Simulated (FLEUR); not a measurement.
## Ni: 7 runs along one coordinate

System: Ni (1 atom in the cell).
Method: Kohn-Sham DFT of a periodic cell, PBEsol, all-electron, spin-polarised (FLEUR MaX-R8.1 (later development tree)).

The 7 runs differ only in the geometry, by an even scaling of the cell at fixed fractional positions. The structure derives from a Materials Project entry.

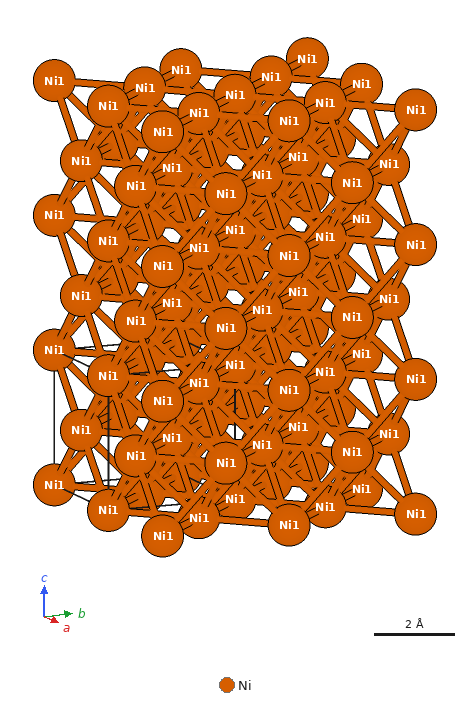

Figure 1. The structure of run 4 (ball-and-stick view of the cell 4 times as large as that of the calculation, set on its symmetry axes, repeated 2 × 2 × 3, seen slightly off an axis; atoms are numbered from 1 in the order of the input). An atom can appear more than once, as a periodic image.

**Input of run 4**
```
<?xml version="1.0" encoding="UTF-8" standalone="no"?>
<fleurInput fleurInputVersion="0.39">
   <comment>
      Ni                                                                                                  
   </comment>
   <calculationSetup>
      <cutoffs Kmax="4.64" Gmax="14.4" GmaxXC="14.4" numbands="0"/>
      <scfLoop itmax="60" minDistance="0.00001" maxIterBroyd="15" imix="Anderson" alpha="0.05" precondParam="0.0" spinf="2.0" sdNocoIR="T"/>
      <coreElectrons ctail="T" frcor="F" kcrel="0" coretail_lmax="0"/>
      <xcFunctional name="PBEs" relativisticCorrections="F"/>
      <magnetism jspins="2"/>
      <soc l_soc="F" theta="0.0" phi="0.0" spav="F"/>
      <expertModes spex="0" secvar="F"/>
      <geometryOptimization l_f="T" forcealpha="1.0" forcemix="BFGS" epsdisp="0.0005" epsforce="0.0002"/>
      <ldaU l_linMix="F" mixParam="0.05" spinf="1.0"/>
   </calculationSetup>
   <cell>
      <bzIntegration valenceElectrons="18.0" mode="hist" fermiSmearingEnergy="0.00183747">
         <kPointListSelection listName="default-1"/>
         <!-- k-points included here -->
         <xi:include xmlns:xi="http://www.w3.org/2001/XInclude" href="kpts.xml"> </xi:include>
      </bzIntegration>
      <!-- symmetry operations included here -->
      <xi:include xmlns:xi="http://www.w3.org/2001/XInclude" href="sym.xml"> </xi:include>
      <bulkLattice scale="1.0">
         <bravaisMatrix>
            <row-1>    0.0000000000000000     3.2835369648879453     3.2835369648879453</row-1>
            <row-2>    3.2835369648879453     0.0000000000000000     3.2835369648879453</row-2>
            <row-3>    3.2835369648879453     3.2835369648879453     0.0000000000000000</row-3>
         </bravaisMatrix>
      </bulkLattice>
   </cell>
   <atomSpecies>
      <species name="Nickel (Ni1.000" element="Ni" atomicNumber="28">
         <mtSphere radius="2.11" gridPoints="711" logIncrement="0.017"/>
         <atomicCutoffs lmax="9" lnonsphr="9"/>
         <electronConfig flipSpins="F">
            <coreConfig>(1s1/2) (2s1/2) (2p1/2) (2p3/2)</coreConfig>
            <valenceConfig>(3s1/2) (3p1/2) (3p3/2) (4s1/2) (3d3/2) (3d5/2)</valenceConfig>
            <stateOccupation state="(3d3/2)" spinUp="1.6" spinDown="1.6"/>
            <stateOccupation state="(3d5/2)" spinUp="2.9" spinDown="1.9"/>
         </electronConfig>
         <energyParameters s="4" p="4" d="3" f="4"/>
         <lo type="SCLO" l="0" n="3" eDeriv="0"/>
         <lo type="SCLO" l="1" n="3" eDeriv="0"/>
         <lo type="SCLO" l="1" n="3" eDeriv="1"/>
         <lo type="SCLO" l="2" n="3" eDeriv="2"/>
         <lo type="SCLO" l="3" n="4" eDeriv="2"/>
      </species>
   </atomSpecies>
   <atomGroups>
      <atomGroup species="Nickel (Ni1.000">
         <relPos label="                   1">.0000000000 .0000000000 .0000000000</relPos>
         <force calculate="T" relaxXYZ="TTT"/>
      </atomGroup>
   </atomGroups>
   <output dos="F" band="F" slice="F">
      <checks vchk="F" cdinf="F"/>
      <bandDOS minEnergy="-.5*Htr" maxEnergy="0.5*Htr" sigma="0.015" storeEVData="T"/>
      <vacuumDOS vacdos="F" integ="F" star="F" nstars="0" locx1="0.0" locy1="0.0" locx2="0.0" locy2="0.0" nstm="0" tworkf="0.0"/>
      <unfoldingBand unfoldBand="F" supercellX="1" supercellY="1" supercellZ="1"/>
      <plotting iplot="0" polar="F">
         <plot TwoD="T" vec1="  1.0  0.0  0.0" vec2="  0.0  1.0  0.0" vec3="  0.0  0.0  1.0" zero="  0.0  0.0  0.0" file="plot"/>
      </plotting>
      <chargeDensitySlicing numkpt="0" minEigenval="0.0" maxEigenval="0.0" nnne="0" pallst="F"/>
      <specialOutput eonly="F"/>
      <moessbauerParams electricFieldGradient="T" isomerShift="T" coreHyperfine="T" valenceHyperfine="T"/>
      <magneticCircularDichroism mcd="F" energyLo="-10.0" energyUp="0.0"/>
   </output>
  <!-- We include the file relax.xml here to enable relaxations (see documentation) -->
  <xi:include xmlns:xi="http://www.w3.org/2001/XInclude" href="relax.xml"> <xi:fallback/> </xi:include>
</fleurInput>
```

Command:
```bash
inpgen -f crystal.txt -profile fastHighL; fleur_MPI
```

Lattice vectors (Å) and fractional positions of run 4:
```
   0.000000    1.737573    1.737573
   1.737573    0.000000    1.737573
   1.737573    1.737573    0.000000
Ni  0.000000  0.000000  0.000000
```

Run 3 has the same physical settings and fractional positions; its lattice vectors (Å) are:
```
   0.000000    1.725911    1.725911
   1.725911    0.000000    1.725911
   1.725911    1.725911    0.000000
```

**Results, with one run withheld**

| run | volume per atom (Å³) | free energy per atom, from the lowest run given (meV) |
| --- | --- | --- |
| 1 | 9.862 | 19.67 |
| 2 | 10.072 | 6.09 |
| 3 | 10.282 | ? |
| 4 | 10.492 | 0.00 |
| 5 | 10.702 | 5.92 |
| 6 | 10.912 | 17.05 |
| 7 | 11.122 | 32.62 |

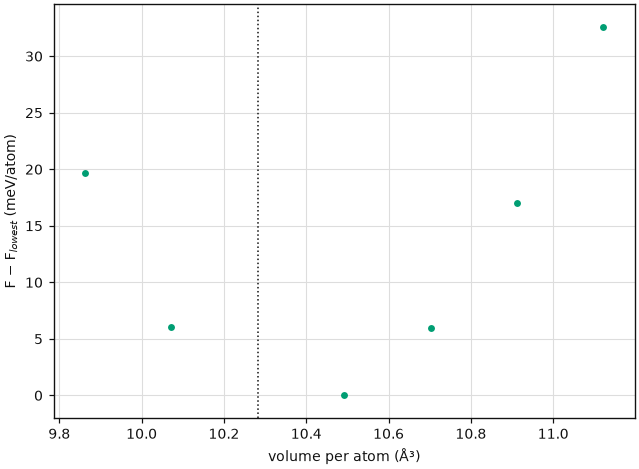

Figure 2. Free energy per atom of the runs given; the dotted line marks run 3.

Estimate the energy of run 3 from the others.

A cubic polynomial in V^(−2/3) (the Birch–Murnaghan form), fitted to the 6 runs given, misses them by at most 0.03 meV per atom. With x = V^(−2/3) − 0.20840 Å⁻², it reads F = 0.31041 − 1337.8 x + 3.7725e+05 x² + 7.8133e+05 x³ (meV per atom). At run 3 it gives −0.20 meV per atom, and the run itself gives −0.20. The fit has its minimum at 10.379 Å³ per atom, where V d²F/dV² gives 231 GPa: the bulk modulus at this level, since symmetry fixes the shape and the positions.

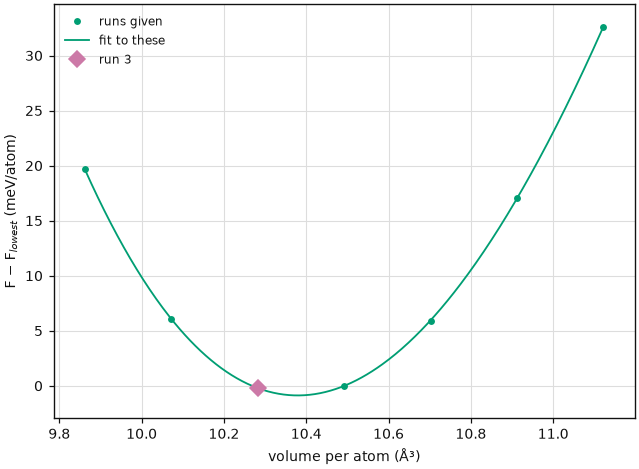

Figure 3. The fit and the withheld run.

**Output (run 3)**
```
Welcome to FLEUR        (www.flapw.de)
      MaX-Release 8.1          (www.max-centre.eu)

 ========== k-point set info ==========
 Selected k-point list: default-1
 k-point list type: mesh
 13 x 13 x 13
 Number of k points: 84

 ------------Calculation Setup---------------------------
 Number of MPI-tasks      :            1
 Number of PE/node        :            1
 Number of OMP-threads    :            1
 Most efficient MPI parallelization for:
           1           2           3           4           6           7          12          14          21          28          42          84
 Additional eigenvalue parallelization possible
 Number of basis functions:          161
 Approximate size of matrices (H+S) per k-point:         0.000 GB
 --------------------------------------------------------

 Iteration:     1   Distance:      10.88117638 me/bohr^3

 Iteration:     2   Distance:      10.43015701 me/bohr^3

 Iteration:     3   Distance:       2.65754529 me/bohr^3

 Iteration:     4   Distance:       1.57473706 me/bohr^3

 Iteration:     5   Distance:       1.30840040 me/bohr^3

 Iteration:     6   Distance:       0.37812142 me/bohr^3

 Iteration:     7   Distance:       0.37097018 me/bohr^3

 Iteration:     8   Distance:       0.01767858 me/bohr^3

 Iteration:     9   Distance:       0.04844851 me/bohr^3

 Iteration:    10   Distance:       0.01121849 me/bohr^3

 Iteration:    11   Distance:       0.00956709 me/bohr^3

 Iteration:    12   Distance:       0.00237086 me/bohr^3

 Iteration:    13   Distance:       0.00013324 me/bohr^3

 Iteration:    14   Distance:       0.00010300 me/bohr^3

 Iteration:    15   Distance:       0.00000800 me/bohr^3

 ********************************************************************
 Run finished successfully
 Stop message:
   all done
 ********************************************************************
```

Wall-clock times: PBEsol equation of state (6 runs), 21 to 29 s each; PBEsol single point, 85 s. They ran on one thread of Intel Xeon 6975P-C (Granite Rapids). The times give a sense of scale, and aren't a controlled comparison. The hosts were shared with other jobs.
